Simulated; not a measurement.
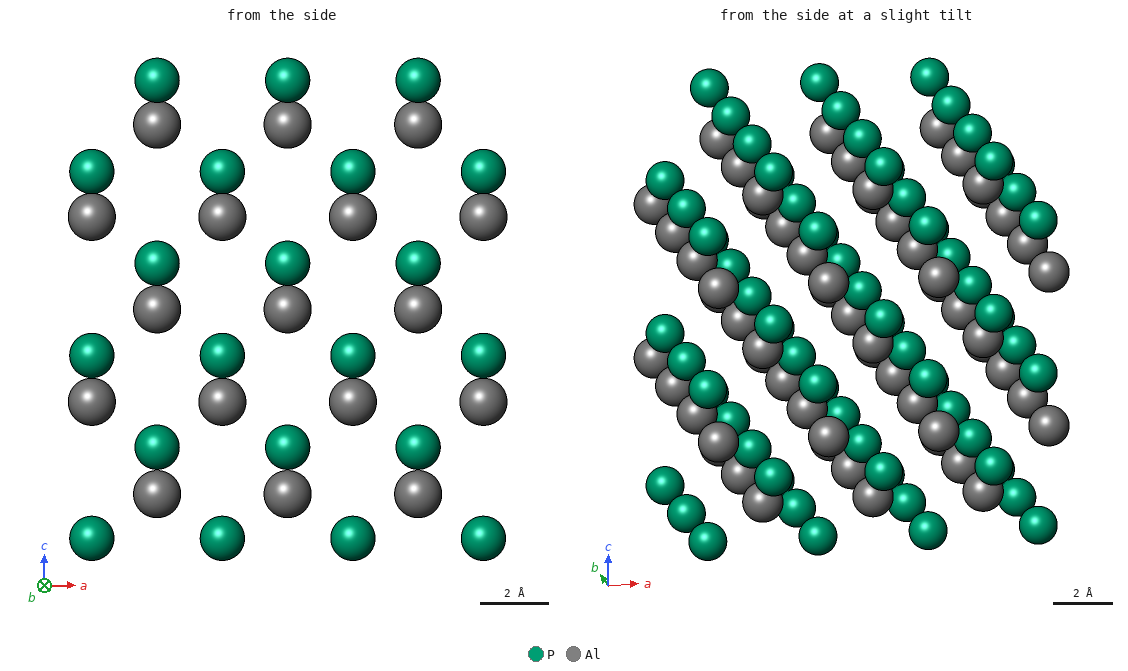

A spheres-only picture of a periodic slab, seen from the side and from the side at a slight tilt. The surface normal points up in side views; the vacuum is left out. 3×3 cells are drawn in the plane, with atoms at the edges repeated.

The cell holds 5 Al, 6 P. The slab was cut from bulk AlP (F-43m).

### What is exposed at the top and at the bottom?

The top face ends in P, the bottom face in P. The two faces are alike.

### How thick is it?

About 14 Å from the lowest to the highest atom.

### Go down through the slab and list the planes.

Eleven planes: P / Al / P / Al / P / Al / P / Al / P / Al / P.

### Which lattice plane is parallel to the surface?

(1 0 0).

The model was built from a structure based on an entry of the Crystallography Open Database, from which, or from its relaxed cell, a slab was cut. The atoms were relaxed in a fixed cell with DFT PBEsol, scalar-relativistic, plane waves, PAW.

The PBEsol relaxation behind this (11 atoms in its input) took 71 s on one thread of Intel Xeon Platinum 8488C (Sapphire Rapids), with a peak memory of 0.65 GiB. The host was shared, and the program was a development build.
